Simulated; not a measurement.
TiO$_{2}$: band-structure calculation (part 2 of 2)

TiO$_{2}$ (I4₁/amd, 6 atoms in the cell); DFT, HSE06, plane waves, PAW, no spin polarisation; cutoff 420 eV, 6×6×6 k-mesh, fixed occupations. The structure derives from a Materials Project entry. The geometry comes from this level: r2SCAN.

Geometry of the input (Å; fractional positions):
```
-1.8889  1.8889  4.7917
1.8889  -1.8889  4.7917
1.8889  1.8889  -4.7917
Ti 0.0000  0.0000  0.0000
Ti 0.7500  0.2500  0.5000
O  0.9573  0.4573  0.5000
O  0.2073  0.2073  -0.0000
O  0.5427  0.0427  0.5000
O  0.7927  0.7927  -0.0000
```

```
hybrid outer 2: dexx = +8.630e-6 eV, tail = 6.89e-8 eV, Δε = 5.22e-3 eV (about 1.15e-4 eV left of the loop's levels), ΔF = 7.11e-3 eV/Å (tail 8.77e-4)
the search or the solves at the SCF's close seem to have found levels that the self-consistency loop had missed (the run counts 1). By its estimate they hold under 1e-12 electrons; where the run keeps them, the occupations were computed again with them
NSCF: frozen V_eff on 11 k-points
hybrid SCF converged: 2 outer / 15 inner (+4 warm-up), last move |dexx| = 8.63e-6 eV, tail = 6.89e-8 eV
Stability not checked: this state was not tested for a lower state beside it, because the functional holds exact exchange (a hybrid, or Hartree-Fock), whose exchange loop this test does not read (fock_operator; see scf.lower_state_search)
Free energy (F): -7276.006853 eV
Frozen-core exchange: fock
Harris-Foulkes:  -7276.006853 eV  (|F-HF|=2.11e-10)
Internal energy: -7276.006853 eV  (E = F + TS)
E sigma→0 (E₀):  -7276.006853 eV
Fermi energy:    6.227240 eV
--- Per-component energies (eV) ---
  E_band       = -572.659184
  E_kinetic    = 1250.433656
  E_local      = -3555.694894  (includes V_loc(G=0)·N_el)
  E_nonlocal   = 185.451263
  E_hartree    = 1373.483412
  E_xc         = -396.648415
  E_vxc        = -497.927191  (∫ρ·V_xc dr)
  E_exx        = -157.089599  (= α·E_x^exact, valence–valence)
  E_paw        = -2658.518701  (= ΣΔE_a)
  E_vpaw       = -387.719390  (= ΣTr[D̂ρ^β])
  E_aug_tail   = 0.009982  (compensation charges beyond the density's cutoff)
  E_ewald      = -3316.983040
  E_core_change = -0.450516  (= ΣΔE_core)
  E_smearing   = -0.000000  (= −TS)
  E_closure    = -0.000000  (closes the sum)
  Σ components = -7276.006853   (vs F -7276.006853, Δ=0.00e0)
--- Forces (eV/Å), atoms counted from 1 ---
  atom   1  Ti     0.00000000    -0.00000000     0.00000000
  atom   2  Ti    -0.00000000     0.00000000    -0.00000000
  atom   3  O     -0.00000000     0.00000000    -0.16113849
  atom   4  O      0.00000000    -0.00000000    -0.16113849
  atom   5  O     -0.00000000    -0.00000000     0.16113849
  atom   6  O      0.00000000     0.00000000     0.16113849
  max |Σ_I F_I| component: 8.24e-18 eV/Å
--- Stress (GPa, compression-positive) ---
       -2.392150      -0.000000       0.000000
       -0.000000      -2.392150      -0.000000
        0.000000       0.000000      -3.006187
  P = ⅓ Tr σ = -2.5968 GPa (-25.968 kbar)
--- Band table (eV; the first three rows and the last of 30) ---
  k-point 0: bands = ["-54.3364", "-54.2748", "-29.1754", "-28.9272", "-28.9272", "-28.8546", "-28.8546", "-28.7458", "-13.0896", "-11.9857", "-11.8549", "-11.4753", "1.9253", "2.1192", "2.1192", "2.4849", "4.0195", "4.0287", "4.0287", "5.4265", "5.4611", "5.4611", "5.7990", "5.7990", "9.9228", "10.7595", "12.0276", "12.0276", "12.0692"]
  k-point 1: bands = ["-54.3313", "-54.2779", "-29.1718", "-28.9757", "-28.9439", "-28.8823", "-28.8533", "-28.7405", "-12.8114", "-11.8207", "-11.7350", "-11.3955", "1.5839", "1.7969", "1.8802", "2.5651", "3.5322", "4.0806", "4.2301", "4.7019", "4.8100", "5.0186", "5.5545", "6.0228", "10.8689", "10.9188", "11.1475", "11.6758", "11.6934"]
  k-point 2: bands = ["-54.3179", "-54.2871", "-29.1624", "-29.0655", "-28.9739", "-28.9396", "-28.8351", "-28.7539", "-12.1621", "-11.5425", "-11.4627", "-11.2525", "1.0968", "1.4045", "1.7265", "2.7472", "2.8901", "3.0012", "3.0949", "3.3906", "4.0402", "5.2857", "5.6284", "6.1748", "10.9555", "11.1949", "11.4574", "11.7836", "12.3551"]
  k-point 29: bands = ["-54.3057", "-54.3057", "-28.9645", "-28.9645", "-28.9550", "-28.9550", "-28.8265", "-28.8265", "-12.4696", "-12.4696", "-11.7586", "-11.7586", "2.1946", "2.1946", "2.2168", "2.2168", "4.0878", "4.0878", "4.7849", "4.7849", "4.8895", "4.8895", "6.1711", "6.1711", "10.3262", "10.3262", "11.8340", "11.8340", "12.2858"]
```

## File rho_z.tsv
```
# z_ang	rho[e/angstrom^3]
# format = dft-planar-average/11
# lattice	-1.888895758	1.888895758	4.791738508
# lattice	1.888895758	-1.888895758	4.791738508
# lattice	1.888895758	1.888895758	-4.791738508
# sites	6
# site	22	0.000000000	0.000000000	0.000000000
# site	22	0.000000000	1.888895758	2.395869254
# site	8	0.000000000	1.888895758	4.382385844
# site	8	0.000000000	0.000000000	1.986516590
# site	8	-0.000000000	1.888895758	0.409352664
# site	8	0.000000000	0.000000000	7.596960426
0.000000	9.823566e-1
0.137151	9.696462e-1
0.274302	9.322737e-1
0.411453	8.726773e-1
0.548604	7.953536e-1
0.685755	7.071204e-1
0.822906	6.168100e-1
0.960057	5.341606e-1
1.097208	4.682056e-1
1.234359	4.258706e-1
1.371509	4.113075e-1
1.508660	4.258706e-1
1.645811	4.682056e-1
1.782962	5.341606e-1
1.920113	6.168100e-1
2.057264	7.071204e-1
2.194415	7.953536e-1
2.331566	8.726773e-1
2.468717	9.322737e-1
2.605868	9.696462e-1
2.743019	9.823566e-1
2.880170	9.696462e-1
3.017321	9.322737e-1
3.154472	8.726773e-1
3.291623	7.953536e-1
3.428774	7.071204e-1
3.565925	6.168100e-1
3.703076	5.341606e-1
3.840227	4.682056e-1
3.977378	4.258706e-1
4.114528	4.113075e-1
4.251679	4.258706e-1
4.388830	4.682056e-1
4.525981	5.341606e-1
4.663132	6.168100e-1
4.800283	7.071204e-1
4.937434	7.953536e-1
5.074585	8.726773e-1
5.211736	9.322737e-1
5.348887	9.696462e-1
```

## File v_z.tsv
```
# z_ang	v_es[eV]	v_tot[eV]
# format = dft-planar-average/11
# xc	hse06
# density_cutoff_ev	1680
# datasets	Ti=:simpson_from_first_knot:soft:fock:shift=0	O=:simpson_from_first_knot:soft:fock:shift=0
# lattice	-1.888895758	1.888895758	4.791738508
# lattice	1.888895758	-1.888895758	4.791738508
# lattice	1.888895758	1.888895758	-4.791738508
# sites	6
# site	22	0.000000000	0.000000000	0.000000000
# site	22	0.000000000	1.888895758	2.395869254
# site	8	0.000000000	1.888895758	4.382385844
# site	8	0.000000000	0.000000000	1.986516590
# site	8	-0.000000000	1.888895758	0.409352664
# site	8	0.000000000	0.000000000	7.596960426
0.000000	2.781649e0	-6.052635e0
0.137151	2.858798e0	-5.967635e0
0.274302	3.085914e0	-5.715641e0
0.411453	3.447391e0	-5.310215e0
0.548604	3.914543e0	-4.780955e0
0.685755	4.445109e0	-4.175622e0
0.822906	4.997786e0	-3.544022e0
0.960057	5.554770e0	-2.912929e0
1.097208	6.109971e0	-2.296691e0
1.234359	6.563459e0	-1.802678e0
1.371509	6.742025e0	-1.609854e0
1.508660	6.563459e0	-1.802678e0
1.645811	6.109971e0	-2.296691e0
1.782962	5.554770e0	-2.912929e0
1.920113	4.997786e0	-3.544022e0
2.057264	4.445109e0	-4.175622e0
2.194415	3.914543e0	-4.780955e0
2.331566	3.447391e0	-5.310215e0
2.468717	3.085914e0	-5.715641e0
2.605868	2.858798e0	-5.967635e0
2.743019	2.781649e0	-6.052635e0
2.880170	2.858798e0	-5.967635e0
3.017321	3.085914e0	-5.715641e0
3.154472	3.447391e0	-5.310215e0
3.291623	3.914543e0	-4.780955e0
3.428774	4.445109e0	-4.175622e0
3.565925	4.997786e0	-3.544022e0
3.703076	5.554770e0	-2.912929e0
3.840227	6.109971e0	-2.296691e0
3.977378	6.563459e0	-1.802678e0
4.114528	6.742025e0	-1.609854e0
4.251679	6.563459e0	-1.802678e0
4.388830	6.109971e0	-2.296691e0
4.525981	5.554770e0	-2.912929e0
4.663132	4.997786e0	-3.544022e0
4.800283	4.445109e0	-4.175622e0
4.937434	3.914543e0	-4.780955e0
5.074585	3.447391e0	-5.310215e0
5.211736	3.085914e0	-5.715641e0
5.348887	2.858798e0	-5.967635e0
```

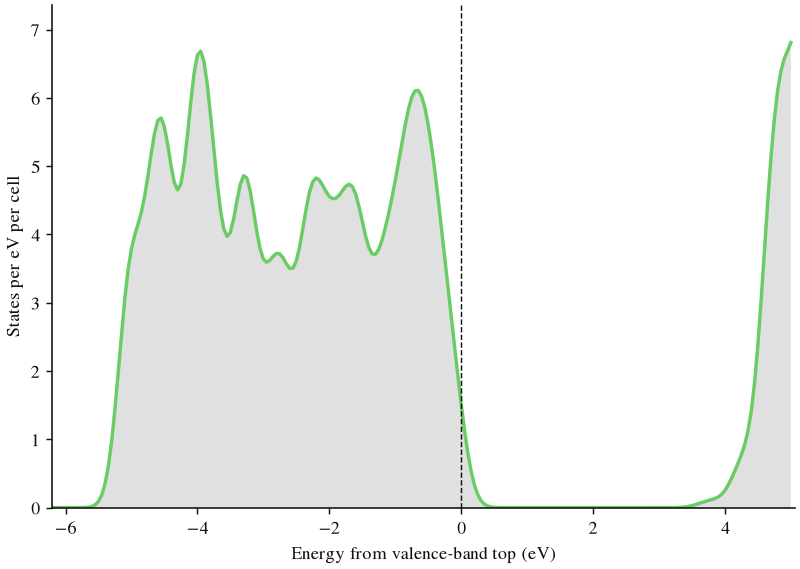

Figure 1. Density of states (the curve is built from the levels of the k mesh with Gaussians 0.4 eV wide, which also blur the band edges), with energies from the valence-band top. There is a gap of 3.70 eV on the k-point mesh. Small ripples come from the finite k-point mesh.

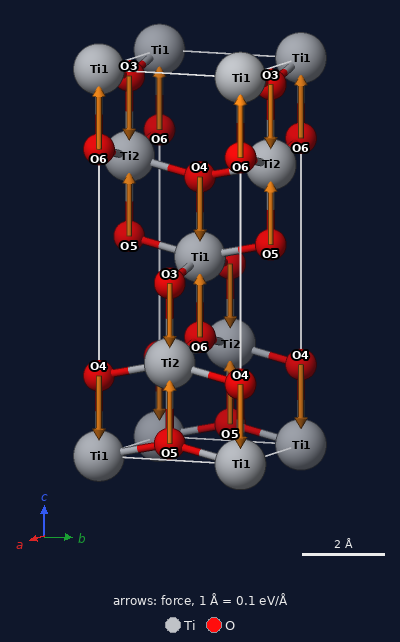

Figure 2. Forces on the atoms as orange arrows (ball-and-stick view of the cell 2 times as large as that of the calculation, set on its symmetry axes, seen slightly off an axis; atoms are numbered from 1 in the order of the input). The largest act on all 4 O atoms (0.16 eV/Å). The geometry is not a stationary point of this energy.

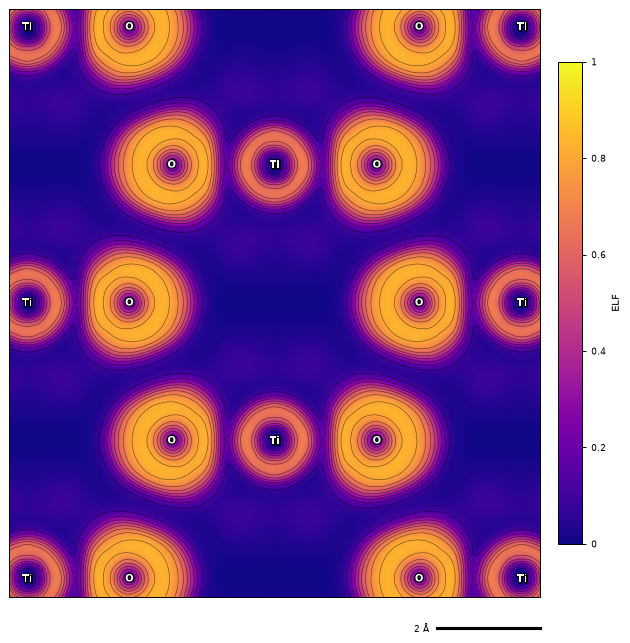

Figure 3. Electron localisation function on the (110) plane of the conventional cell. Atoms in the plane: Ti and O. Ti–O (1.99 Å): the ELF is about 0.20 at the midpoint. The strong features right at Ti lie inside the PAW spheres (semicore, d or f shells) and say nothing about bonding. The plotted fields are those of the smooth pseudo-waves, so they aren't physical inside the PAW spheres.

Cost: the HSE06 single point behind this (6 atoms in its input) took 2.3 min of wall time on 4 threads of Arm Neoverse V1, with a peak memory of 2.7 GiB. The command was `dft run input.yaml --threads 4 --pin off --max-ram 6451MiB --backend cpu --events-out ev --progress --plain --runs-dir out`. The host was shared, and the program was a development build.
